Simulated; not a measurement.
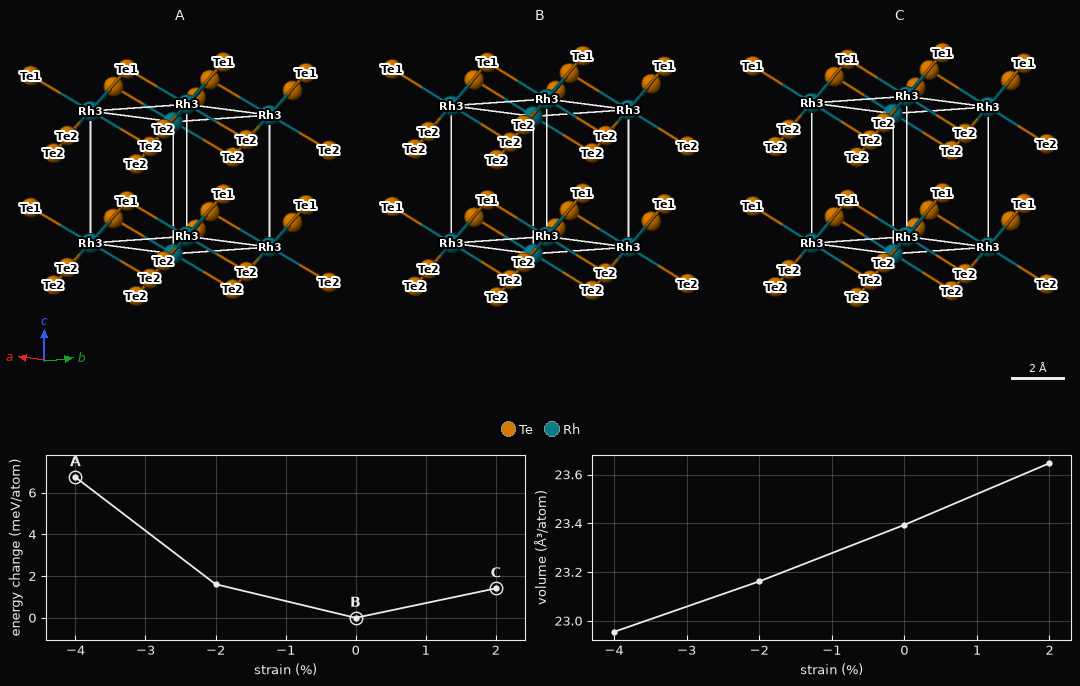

Members of a series of calculations on crystalline Te$_{2}$Rh (set up in P-3m1), marked on the first curve. The picture is a ball-and-stick view of the cell of the calculation, seen from a free direction.

Level of theory: DFT PBEsol, scalar-relativistic, plane waves, PAW. Set-up: plane-wave cutoff 420 eV; k-point mesh 12 × 12 × 8; occupations gaussian; smearing width 0.1 eV; no spin polarisation.

**Which kind of strain is it, and how does the structure respond?**

Uniaxial strain along c; a, b and atoms relaxed. A (strain −4.0 %): energy change 6.7 meV/atom, volume 22.95 Å³ per atom. B (strain 0.0 %): energy change 0.0 meV/atom, volume 23.39 Å³ per atom. C (strain 2.0 %): energy change 1.4 meV/atom, volume 23.65 Å³ per atom. The rest compares A with C. Cell: a = b 3.956 → 3.895 Å (−1.5 %), c 5.081 → 5.398 Å (+6.3 %). Volume +3.0 %. 

Wall times with 3 atoms in the input, where recorded: PBEsol single point, 14 s; PBEsol cell relaxation (3 runs), 2 to 2.3 min each. They ran on one thread (processor not recorded). Each time covers all that its run computed. The program was a development build.
